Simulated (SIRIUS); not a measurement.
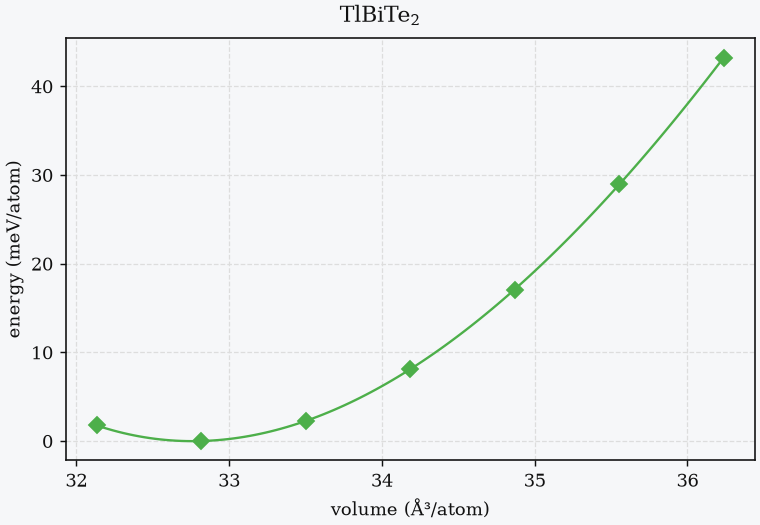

Plotted: energy against volume for TlBiTe₂, space group R-3m (No. 166).

Cell as given: a = 8.137 Å, b = 8.137 Å, c = 8.137 Å, α = 32.30°, β = 32.30°, γ = 32.30°; 4 atoms.

Method: all-electron LAPW DFT, no spin polarisation; energies at scaled volumes of the given cell, shape and fractions fixed, counted from the fit's minimum, third-order Birch-Murnaghan fit (SIRIUS 7.12.0). Level: PBEsol.

k mesh 7×7×7; occupations Fermi–Dirac; smearing width 0.05 eV; potentials all electron FP LAPW; program settings basis apw+lo standard, gk cutoff 3.4 1/bohr, pw cutoff 20 1/bohr.

Tabulate the plotted points.

```
volume (Å³/atom)  energy (meV/atom)
           32.13               1.76
           32.82               0.00
           33.50               2.30
           34.19               8.12
           34.87              17.08
           35.55              28.95
           36.24              43.22
```

Caveats: spin-orbit coupling left out, heavy elements; the atomic fractions, and in a volume scan the shape, are frozen while scaling, which makes layered, chain and framework solids too stiff.

The PBEsol equation of state behind this (4 atoms in its input) took 37 min of wall time on 2 threads of Intel Xeon Platinum 8488C (Sapphire Rapids). The host was shared with other jobs.
